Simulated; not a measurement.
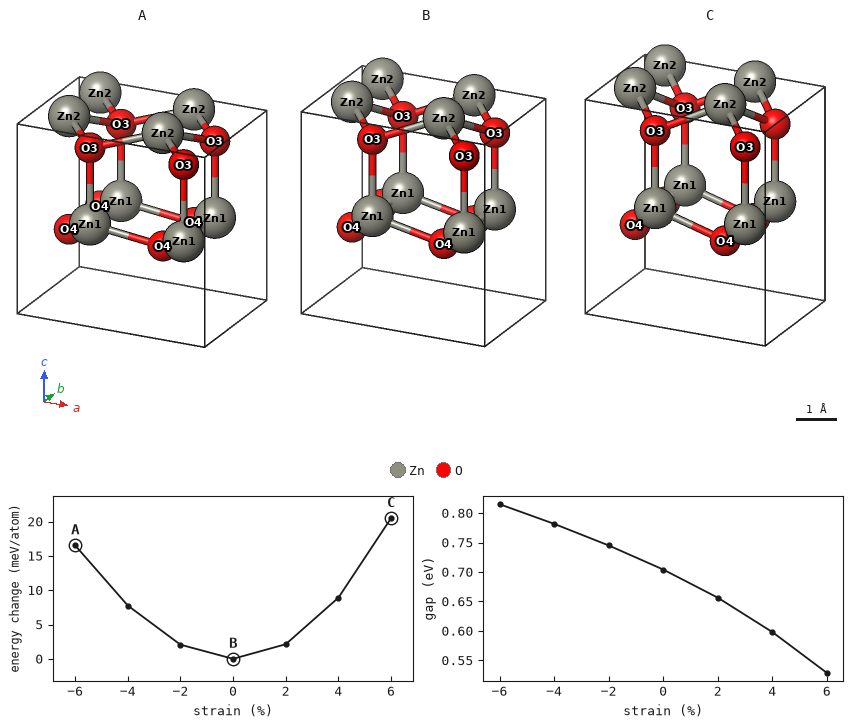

Members of a series of calculations on a crystal of ZnO (set up in P6_3mc), marked on the first curve. A ball-and-stick model of the cell of the calculation, repeated to show the pattern, seen slightly off an axis.

Computed with DFT PBEsol, scalar-relativistic, plane waves, PAW. Settings: plane-wave cutoff 420 eV; k-point mesh 12 × 12 × 6; occupations gaussian; smearing width 0.02 eV; no spin polarisation.

Which kind of strain is it, and how does the structure respond?

Uniaxial strain along c; a, b and atoms relaxed. A (strain −6.0 %): energy change 16.5 meV/atom, volume 11.54 Å³ per atom, gap 0.82 eV. B (strain 0.0 %): energy change 0.0 meV/atom, volume 11.78 Å³ per atom, gap 0.70 eV. C (strain 6.0 %): energy change 20.5 meV/atom, volume 12.01 Å³ per atom, gap 0.53 eV. The rest compares A with C. The drawn cell changes as follows: a = b 6.596 → 6.337 Å (−3.9 %), c 4.901 → 5.527 Å (+12.8 %); the volume changes by +4.1 %. Among the bonded contacts that change: O–Zn 1.962 → 1.983 Å, O–Zn 1.979 → 1.999 Å.

Wall times with 4 atoms in the input, where recorded: PBEsol single point, 5.9 s on one thread of Arm Neoverse V1; PBEsol cell relaxation (6 runs), 1.8 to 2.8 min each on one thread of Arm Neoverse V2. This isn't a like-for-like benchmark. The hosts were shared, and the program was a development build.
